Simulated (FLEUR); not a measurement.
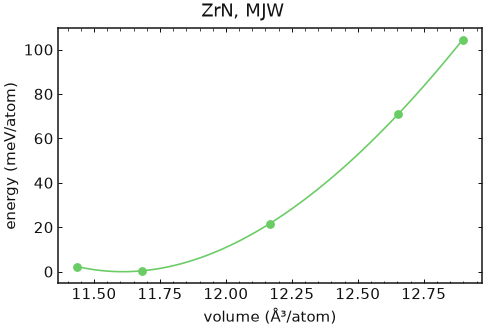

The plot gives the computed energy against volume for ZrN, space group Fm-3m (No. 225).

Cell as given: a = 3.253 Å, b = 3.253 Å, c = 3.253 Å, α = 60.00°, β = 60.00°, γ = 60.00°; 2 atoms.

Method: all-electron LAPW DFT, no spin polarisation; energies at scaled volumes of the given cell, shape and fractions fixed, counted from the fit's minimum, third-order Birch-Murnaghan fit (FLEUR MaX-R8.1 (patched build s14)). Level: MJW.

| setting | value |
| --- | --- |
| k mesh | 10×10×10 |
| occupations | Fermi–Dirac |
| smearing width | 0.05 eV |
| potentials | all electron |
| program settings | basis FLAPW, kmax 4.42 1/bohr |

**What equilibrium volume and bulk modulus follow from the curve?**

A third-order Birch–Murnaghan fit gives V0 = 11.61 Å³/atom, B0 = 282 GPa and B′ = 4.3.

Limits of the calculation: small basis for a fit.
